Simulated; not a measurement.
Take the following structure.

```
Li Ga O
1.0
     2.91271    0.00000    0.00000
    -1.45636    2.52248    0.00000
     0.00000    0.00000   14.43432
Li Ga O
3 3 6
Cartesian
  0.0000 0.0000 0.0000
  1.4564 0.8408 4.8114
  0.0000 1.6817 9.6229
  1.4564 0.8408 12.0286
  0.0000 1.6817 2.4057
  1.4564 2.5225 7.2172
  0.0000 1.6817 13.1141
  0.0000 0.0000 10.9431
  0.0000 0.0000 3.4912
  1.4564 0.8408 1.3203
  1.4564 0.8408 8.3026
  0.0000 1.6817 6.1317
```

Give a crystallographic description of this input.

Answer. The material is LiGaO2. The structure has R-3m (No. 166) symmetry and a rhombohedral (trigonal R) lattice. The arrangement is known as α-NaFeO₂ type. The cell has 12 atoms, namely 3 Li, 3 Ga, 6 O. The polyhedra are GaO6 octahedra; they share edges. Li bonds to six O in an octahedral arrangement at 2.14 Å. The Ga atoms are each bonded to six O in an octahedral arrangement at 2.00 Å. O is linked to three Li and three Ga in a distorted octahedral arrangement (2.14 Å to Li, 2.00 Å to Ga). With all bonds counted the structure is a three-dimensional framework. Leaving out the bonds to Li, what remains is GaO2 layers parallel to (001).

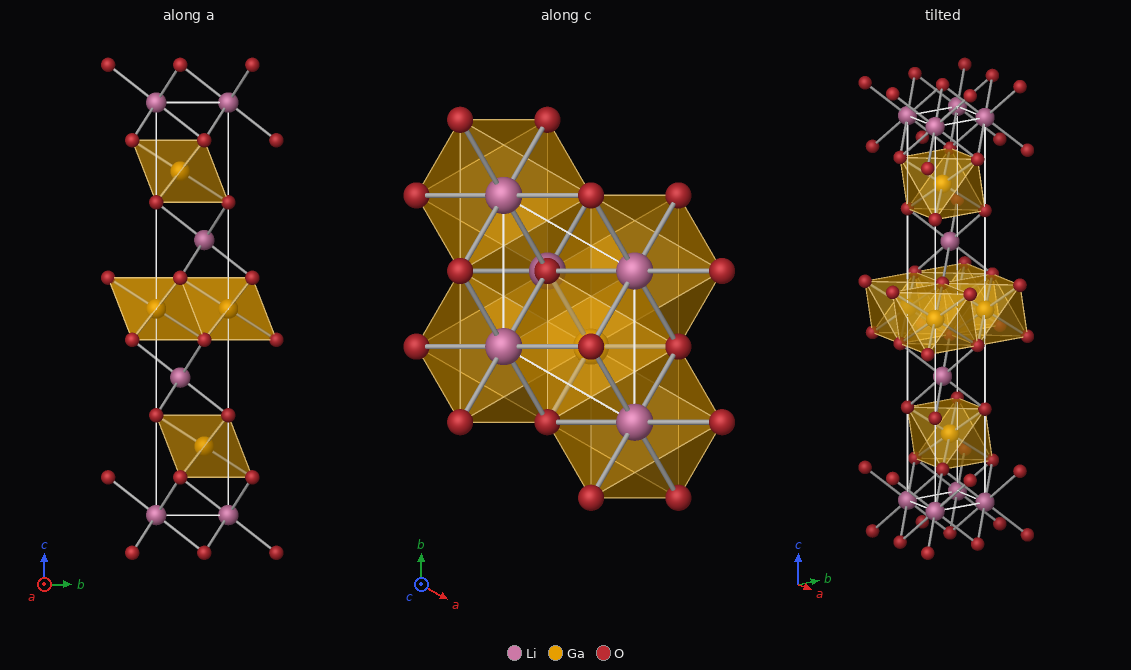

Structure drawing (polyhedral), viewed along the a axis, along the c axis and slightly off an axis. The conventional unit cell is drawn as a box. A few atoms beyond the faces are included.

The cell started as a structure based on an entry of the Crystallography Open Database. Atoms and cell were optimised with DFT PBEsol, scalar-relativistic, plane waves, PAW.

Cost: the PBEsol cell relaxation behind this (4 atoms in its input) took 16 s (wall time) on one thread (processor not recorded). The program was a development build.
